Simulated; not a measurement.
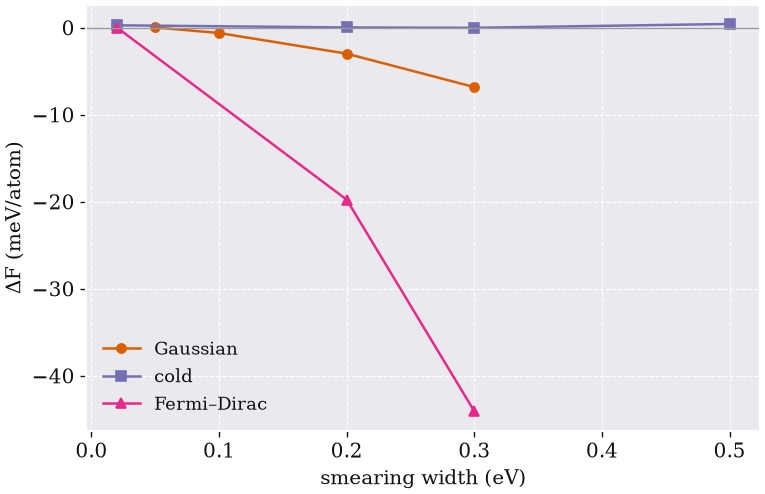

Free energy against smearing width for several smearing schemes.
System: AlCu3 (Pmmn, 8 atoms in the cell).
Method: DFT PBE, scalar-relativistic, plane waves, PAW; cutoff 420 eV, 8×8×8 k-mesh.
ΔF is counted from the tetrahedron result.

### Which schemes tolerate a large width?

Gaussian smearing: −6.8 meV/atom at 0.3 eV. Cold smearing: within 1 meV/atom of zero at 0.5 eV. Fermi–Dirac smearing: −44 meV/atom at 0.3 eV. Plain smearing lowers the free energy by a term of second order in the width; Methfessel–Paxton and cold smearing are built to cancel that term.

Run times: 12 timed runs behind this (PBE single point) took 40 to 49 s of wall time each (median 45 s), on 2 threads of Intel Xeon at 2.5 GHz (Skylake/Cascade Lake) or Intel Xeon at 2.7 GHz. Shared hosts; development build.
